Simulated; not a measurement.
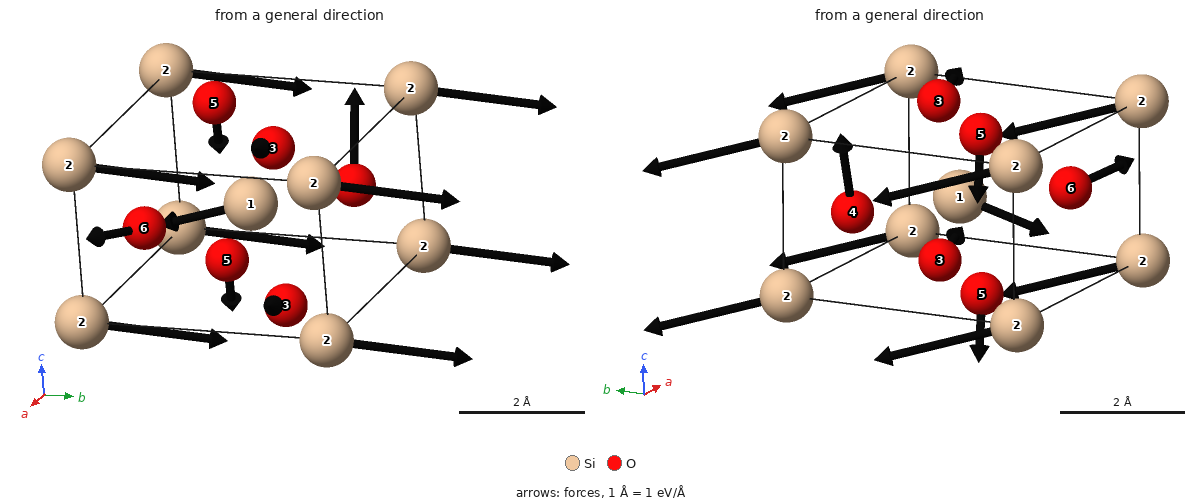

The image is a spheres-only drawing of a crystal, viewed from two general directions. Lines trace the edges of the simulation cell. The arrows are the computed forces on the atoms.

System: SiO₂. The numbers come from DFT PBE, scalar-relativistic, plane waves, PAW, using an energy cutoff of 420 eV, a 6×6×8 sampling of the Brillouin zone, Gaussian smearing of 0.05 eV, no spin polarisation.

**Do the forces show a relaxed structure?**

No. The atoms still feel forces of up to about 2 eV/Å, far above a usual threshold of 0.01 to 0.03 eV/Å.

**Identify the atom with the maximum force.**

Si2, about 2 eV/Å.

**Give the mean magnitude of the force by element.**

Mean magnitudes: about Si 1.6 eV/Å, O 0.93 eV/Å.

The model was built from a structure listed in the Materials Project. The cell was then strained or its atoms displaced on purpose. It went into a calculation with the program.

Cost: the PBE single point behind this (6 atoms in its input) took 44 s of wall time on one thread of AMD EPYC 7571, with a peak memory of 0.48 GiB. The host was shared with other jobs. The program was a development build.
